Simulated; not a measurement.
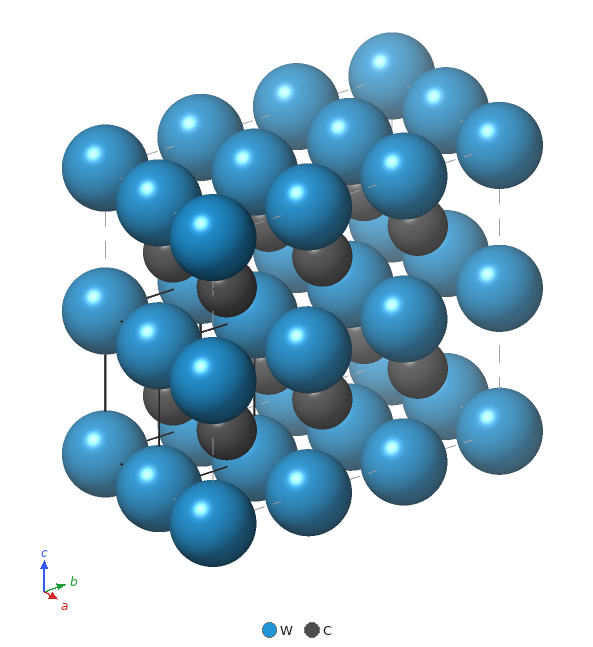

The figure gives a spheres-only picture of the atoms, viewed slightly off an axis. The drawing covers 2×3×2 cells, and the solid lines enclose one unit cell. Cell: a = 2.901 Å, b = 2.901 Å, c = 2.829 Å, α = 89.26°, β = 90.00°, γ = 120.00°.

Describe this structure.

- The solid is WC.
- Strictly the space group is Cm (No. 8, within 0.01 Å). It is a distorted form of a primitive hexagonal structure, space group P-6m2 (No. 187) within 0.25 Å: tungsten carbide (WC) type.
- Counting shared atoms by their share gives 1 W, 1 C, or 2 atoms.
- W bonds to eight W and six C (about 2.8 to 2.9 Å to W, 2.2 Å to C). The C atoms are each bonded to six W in a trigonal prismatic arrangement at about 2.2 Å.

Starting structure: a measured structure from the Crystallography Open Database. The cell was then strained or its atoms displaced on purpose. The program was used for an electronic-structure calculation on it.

At this level of theory the run's own cell isn't at rest (compressed, at 9 GPa), so its distances can differ from those at equilibrium, the more so the softer the solid.

The PBE single point behind this (2 atoms in its input) needed 15 s of wall time on one thread of AMD EPYC 9R45 (Zen 5), with a peak memory of 0.76 GiB. Command: `dft run input.yaml --threads 1 --pin off --max-ram 2560MiB --backend cpu --events-out ev --progress --plain --runs-dir out`. The host was shared, and the program was a development build.
